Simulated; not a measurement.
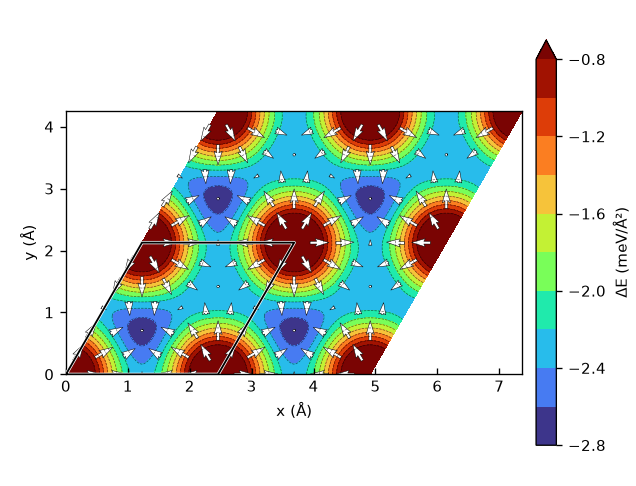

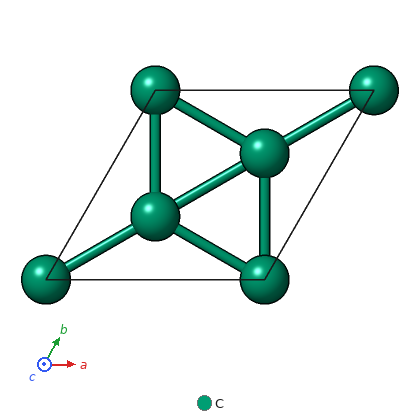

Energy landscape of C (R-3m, No. 166; 12 atoms in the cell). 
- Gamma surface: rigid slide across a plane, one fault a cell; the plane is (0 0 1) of the conventional cell.
- Places are given modulo a cell vector. The map is drawn in real space over the plane of the slide.
- Nothing is relaxed (rigid halves, spacing across the cut fixed).
- The scan uses a 6 × 6 grid; 10 points were computed and 26 follow by symmetry.
- All energies are given in meV/Å² relative to the perfect crystal.
- 34 points of the grid have a gap on the k-mesh.
- Computed with DFT PBEsol+D3(BJ), scalar-relativistic, plane waves, PAW. Settings: cutoff 520 eV, k-mesh 15×15×2 in the order of the run's cell vectors, gaussian smearing 0.03 eV, no spin polarisation.

The picture shows filled contours, arrows along the force (downhill), their lengths compressed, the outline of one cell of the 2 × 2 shown, one colour for all values above the top of the scale. Between grid points the surface is interpolated. The second picture is the structure at the lowest point

> Summarise what can be read from the map.

The lowest grid point is at (2/6, 2/6) of the cell vectors, −2.70 meV/Å² from the perfect crystal. The reference structure, at (0/6, 0/6) of the cell vectors, is a maximum of this map. There is a further well near (4/6, 4/6) of the cell vectors (0.34 meV/Å² above the lowest at that grid point). The highest grid point, (0/6, 0/6) of the cell vectors, lies 2.70 meV/Å² above the lowest. On the interpolated surface the easiest way out of the lowest well to the well at about (0.61, 0.61) of the cell vectors passes a barrier of about 0.38 meV/Å².

The input of one point:

```yaml
crystal:
  lattice:
    - [-1.2289486572, -2.1286015142, 0.0]
    - [1.2289486572, -2.1286015142, 0.0]
    - [0.0, -1.4190676761, 20.4193683166]
  atoms:
    - { symbol: C, position: [0.6953220714, 0.6953220714, 0.9140337857] }
    - { symbol: C, position: [0.250877627, 0.250877627, 0.2473671191] }
    - { symbol: C, position: [0.4730998492, 0.4730998492, 0.5807004524] }
    - { symbol: C, position: [0.7491445952, 0.7491445952, 0.7525662143] }
    - { symbol: C, position: [0.3047001508, 0.3047001508, 0.0858995476] }
    - { symbol: C, position: [0.526922373, 0.526922373, 0.4192328809] }
    - { symbol: C, position: [0.9713753441, 0.9713753441, 0.0858739677] }
    - { symbol: C, position: [0.1935975663, 0.1935975663, 0.4192073011] }
    - { symbol: C, position: [0.4158197885, 0.4158197885, 0.7525406344] }
    - { symbol: C, position: [0.8064246559, 0.8064246559, 0.5807260323] }
    - { symbol: C, position: [0.0286468781, 0.0286468781, 0.9140593656] }
    - { symbol: C, position: [0.5842024337, 0.5842024337, 0.2473926989] }
basis:
  ecutwfc: 520.0
kpoints:
  mp_grid: { grid: [15, 15, 2] }
hamiltonian:
  xc: pbesol
  pseudopotentials: { kind: paw, paw: { folder: soft_1 } }
  dispersion: d3bj
scf:
  occupations: { method: gaussian, width: 0.03 }
output:
  forces: true
  stress: true
  eigenvalues: true
  write_density: true
  write_potential: true
  elf: true
  volumetric_format: npy
```

The whole map (10 points run) took 13 min on 2 threads of Arm Neoverse N1, with other jobs on the host.
